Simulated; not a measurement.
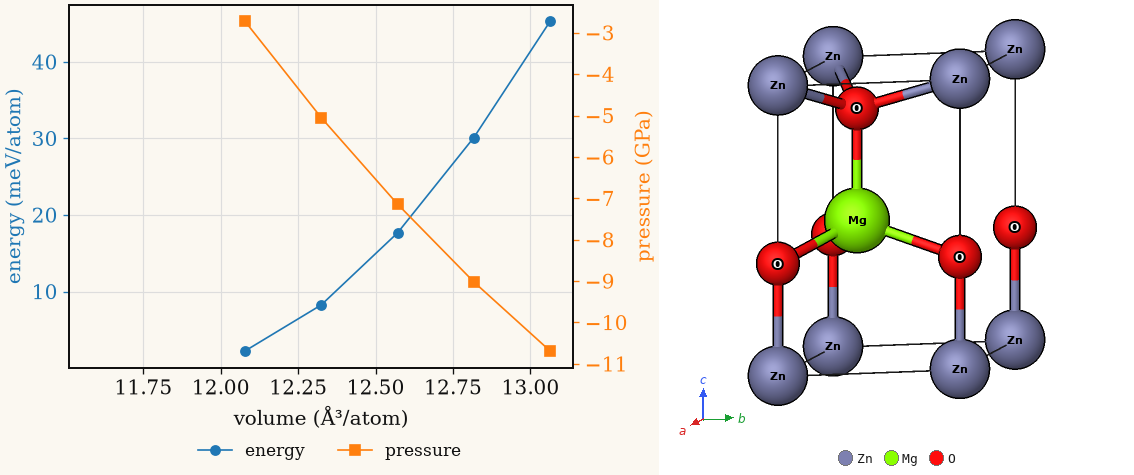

The plot gives the computed energy and pressure against volume for MgZnO₂, space group P3m1 (No. 156). The conventional cell is drawn beside the plot.

Cell as given: a = 3.306 Å, b = 3.306 Å, c = 5.209 Å, α = 90.00°, β = 90.00°, γ = 120.00°; 4 atoms.

Method: all-electron LAPW DFT, no spin polarisation; energies at scaled volumes of the given cell, shape and fractions fixed, counted from the fit's minimum, third-order Birch-Murnaghan fit. Level: PBEsol.

- k mesh: 9×9×5
- occupations: Fermi–Dirac
- smearing width: 0.05 eV
- potentials: all electron LAPW, scalar relativistic
- program settings: basis error eV/atom 0.002

The points at volume 11.58 Å³/atom and 11.83 Å³/atom are left out of the plot. What values does the calculation give there?

| volume (Å³/atom) | energy (meV/atom) | pressure (GPa) |
| --- | --- | --- |
| 11.58 | 2.00 | 2.78 |
| 11.83 | 0.01 | −0.12 |

Caveats: the atomic fractions, and in a volume scan the shape, are frozen while scaling, which makes layered, chain and framework solids too stiff.

The PBEsol equation of state behind this (4 atoms in its input) took 2.4 min on 2 threads of Intel Xeon Platinum 8488C (Sapphire Rapids). The host was shared, and the program was a development build.
